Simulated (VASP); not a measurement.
## Cd14Te17: geometry relaxation (part 7 of 7)

The same run, continued: Cd14Te17 (defect cell, 31 atoms in the cell); Kohn-Sham DFT of a periodic cell, PBE, VASP PAW PBE potentials, recommended (VASP 6.6.1); cutoff 450 eV, 2×2×2 k-mesh, Gaussian smearing of 0.01 eV, collinear spins. The structure derives from an entry of the Crystallography Open Database. The run did not end well.

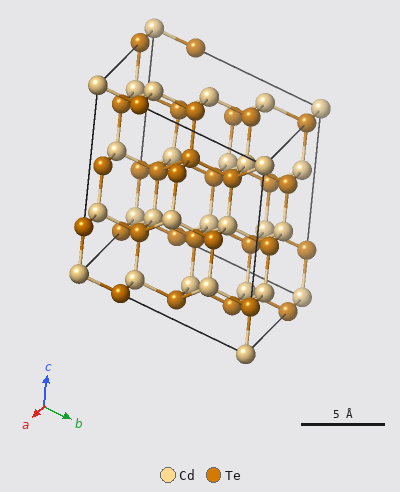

The input geometry (ball-and-stick view of the cell of the calculation, seen slightly off an axis). An atom can appear more than once, as a periodic image.

**Parts of OUTCAR, continued**
```
  FORCE on cell =-STRESS in cart. coord.  units (eV):
  Direction    XX          YY          ZZ          XY          YZ          ZX
  --------------------------------------------------------------------------------------
  -------------------------------------------------------------------------------------
  Total       12.3115434     11.8443975     13.7131467     -0.2793482     -1.1811181      0.4129990
  in kB       16.9800936     16.3358054     18.9131864     -0.3852773     -1.6289993      0.5696087
  external PRESSURE =      17.4096952 kB  Pullay stress =       0.0000000 kB

 VOLUME and BASIS-vectors are now :
 -----------------------------------------------------------------------------
  energy-cutoff  :      450.00
  volume of cell :     1161.67
      direct lattice vectors                 reciprocal lattice vectors
     6.622282000  6.622282000  6.622282000     0.075502674  0.000000000  0.075502674
    -6.622282000 -6.622282000  6.622282000     0.000000000 -0.075502674  0.075502674
     6.622282000 -6.622282000 -6.622282000     0.075502674 -0.075502674  0.000000000

 POSITION                                       TOTAL-FORCE (eV/Angst)
 -----------------------------------------------------------------------------------
      6.52852     -3.38064     -3.14742         0.021775      0.043848     -0.050441
     -0.04692     -6.56801      0.05723         0.066496     -0.147043     -0.111551
      3.44172     -3.28953     -0.17656        -0.069457     -0.019222     -0.026251
     -0.03659     -6.45553      6.63789         0.033028     -0.044349     -0.025705
      3.29483     -6.62796      3.29807        -0.044018     -0.088715     -0.134149
      0.00186     -0.19541      0.14237        -0.001181      0.029178     -0.078466
      3.24959      0.04526      9.84462        -0.010220      0.061141     -0.015958
     -0.09154     -3.22592      3.15268         0.037449     -0.040815      0.103056
      3.33612     -0.06881      3.15080         0.063508     -0.056190     -0.041502
      0.06853     -3.39282      9.77213         0.011130      0.018853      0.122047
      3.06655     -3.29244      6.77630         0.052375      0.039951     -0.054555
      3.30562     -9.92263      0.03904        -0.052671      0.086169     -0.034166
      6.58634     -6.50261     -0.18627        -0.246200     -0.023048     -0.057725
      3.48923      3.36411      6.60932        -0.074754      0.148715     -0.053729
      7.10181     -3.71295      4.01930        -0.058865      0.014137      0.020204
      4.74325     -5.15558     -1.88186         0.017100     -0.010866      0.104179
      8.26182     -1.64805     -1.63482         0.007053      0.013732     -0.034951
      1.67325     -4.90469      1.62227         0.141015      0.031170      0.040613
      4.98444     -1.64420      1.47456        -0.019728      0.065243      0.266706
      8.39942      1.46980      1.78895        -0.128673     -0.042143     -0.064543
      4.78670     -5.11013      5.23849        -0.000684     -0.011110      0.114578
      1.87375     -8.03531     -1.57660        -0.032046     -0.040427      0.073600
      8.21826     -4.94398     -4.93897         0.083547      0.053652     -0.076729
     -1.69734     -4.90648      4.87946        -0.016999      0.073188      0.043151
      1.64148     -1.64556      4.91554         0.016170      0.003728     -0.094892
      4.96023      1.63234      4.89938         0.043110      0.013114     -0.093430
      1.62936     -1.64268     11.49579        -0.092554     -0.066879      0.065276
      4.94595     -1.67470      8.29385         0.037637      0.002977      0.009844
     -1.57460     -1.62228      8.24837        -0.107535      0.099492      0.062743
      8.24581     -4.89739      1.50874         0.311020     -0.151511      0.007175
     11.40174     -1.52691      1.78938         0.013171     -0.055971      0.015571
 -----------------------------------------------------------------------------------
    total drift:                               -0.030231     -0.031467      0.012492

  FREE ENERGIE OF THE ION-ELECTRON SYSTEM (eV)
  ---------------------------------------------------
  free  energy   TOTEN  =       -70.4957216017 eV

  energy  without entropy=      -70.4957216017  energy(sigma->0) =      -70.49572160

--------------------------------------- Ionic step       25  -------------------------------------------

 number of electron     271.9999991 magnetization      -0.0000000

 number of electron     271.9999991 magnetization       0.0000000

 Free energy of the ion-electron system (eV)
  ---------------------------------------------------
  ext. energy  EPLUGINS =         0.00000000
  ---------------------------------------------------
  free energy    TOTEN  =       -70.50471297 eV

  energy without entropy =      -70.50471297  energy(sigma->0) =      -70.50471297

------------------------ aborting loop because hard stop was set ---------------------------------------
```

**What the run reported**

```json
{"quantity": "outcome", "value": "stopped at the time limit"}
{"quantity": "hardware", "value": "1 × NVIDIA H100 80GB, 1 thread of AMD EPYC (Zen 3), 1656 GiB of memory available, shared host"}
{"quantity": "wall time", "value": "2.5 h"}
```

**What went wrong**

The run was cut off by its time limit, so the output is incomplete.
